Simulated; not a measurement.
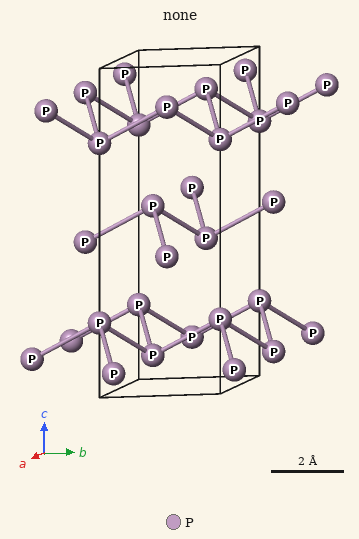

Solid P (set up in R-3m), relaxed (cell and atoms) with several dispersion corrections. The picture shows the result with none. The picture is a ball-and-stick view of the conventional cell (3 times the calculation's cell), seen slightly off an axis. Lengths and directions refer to the drawn axes.

Computed with an electronic-structure code: r2SCAN, built-in PAW. Settings: plane-wave cutoff 500 eV; k-point mesh 9 × 9 × 9; occupations fermi-dirac; smearing width 0.05 eV; no spin polarisation; cell and atoms relaxed; force threshold 0.01 eV/Å.

```csv
dispersion correction,volume (Å³/atom),a (Å),c (Å)
rVV10,?,?,?
none,16.245,3.465,9.375
D4,15.741,3.451,9.155
D3(BJ)-ATM,15.723,3.451,9.149
D3(BJ),15.557,3.445,9.081
```

**Fill in the missing row.**

With rVV10 the volume falls between D4 (15.741) and none (16.245). The calculation gives 15.927 Å³/atom (a = 3.459 Å, c = 9.220 Å). In order of volume: D3(BJ) < D3(BJ)-ATM < D4 < rVV10 < none; the spread is 4.4 %.

Whether another phase lies lower wasn't checked.

Timing: 5 timed runs behind this (inputs of 2 atoms) took 2.8 to 8.5 s of wall time each (median 4.5 s), on 2 threads of AMD EPYC 9R45 (Zen 5). For example: r2SCAN cell relaxation, 2.8 s; r2SCAN+D3(BJ) cell relaxation, 4.5 s. Each time covers all that its run computed. The hosts were shared, and the program was a development build.
